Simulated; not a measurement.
System: Be₂C, space group Fm-3m (No. 225).

Input of the run:
```
crystal:
  lattice:
    - [0.0, 2.1553712461, 2.1553712461]
    - [2.1553712461, 0.0, 2.1553712461]
    - [2.1553712461, 2.1553712461, 0.0]
  atoms:
    - { symbol: Be, position: [0.75, 0.75, 0.75] }
    - { symbol: Be, position: [0.25, 0.25, 0.25] }
    - { symbol: C, position: [0.0, 0.0, 0.0] }
kpoints:
  mp_grid: { grid: [8, 8, 8] }
hamiltonian:
  xc: pbesol
scf:
  occupations: { method: fixed }
phonons:
  method: dfpt
  dielectric: true
  qpoints: [[0, 0, 0]]
  rigid_motions: translations
```

Launched with:
```bash
dft run input.yaml --threads 2 --pin off --max-ram 2211MiB --backend cpu --events-out ev --progress --plain --runs-dir out
```

How it was computed, with an electronic-structure code: Born effective charges by linear response at the zone centre, in units of the proton charge, Cartesian axes of the given cell; DFT, PBEsol, plane waves, PAW. Level: PBEsol, no spin polarisation.

- periodic directions: 3
- potentials: PAW
- wave cutoff: 420 eV
- k mesh: 8×8×8

Predict the mean Born effective charge of each atom. The cases: Be 1; Be 2; C.

The largest in size is that of C, −3.06 e, and the charges add up to 0.00 e. The charges are isotropic.

```json
{"atom": "Be 1", "mean Born effective charge (e)": "1.528"}
{"atom": "Be 2", "mean Born effective charge (e)": "1.528"}
{"atom": "C", "mean Born effective charge (e)": "-3.055"}
```

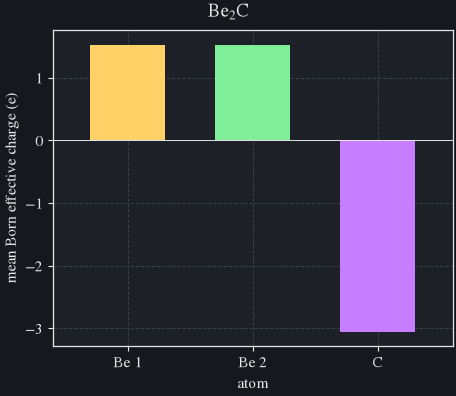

Keep in mind: response not fully shown to be converged on the k mesh.

Cost: the PBEsol phonon run behind this took 7.8 s on 2 threads of Arm Neoverse V1, with a peak memory of 0.37 GiB. The host was shared, so the time is rough. The program was a development build.
